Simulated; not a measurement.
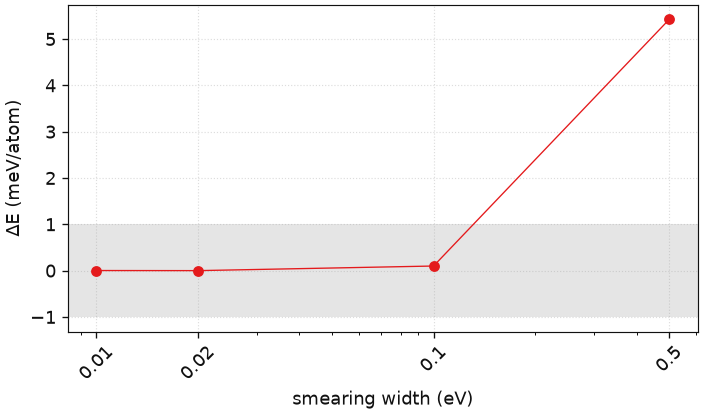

One cell, run at 4 values of the smearing width.
The run: GePt3 (C2/m, 8 atoms in the cell), by the program, DFT PBE, scalar-relativistic, plane waves, PAW; cutoff 420 eV, 8×8×10 k-mesh, Methfessel–Paxton smearing.
ΔE is the free energy less its value at the smallest setting, 0.01 eV.
Dashed lines or grey bands mark the tolerance: 1 meV/atom.
The atoms sit off their equilibrium sites.

What is enough for the free energy to 1 meV/atom?

Answer. The free energy is within 1 meV/atom of the smallest setting's value from 0.1 eV down. It is off by +5.4 meV/atom at 0.5 eV.

Cost: 4 timed runs behind this (PBE single point) needed 97 s to 1.7 min of wall time each, on 2 threads of Intel Xeon at 2.5 GHz (Skylake/Cascade Lake). Shared hosts; development build.
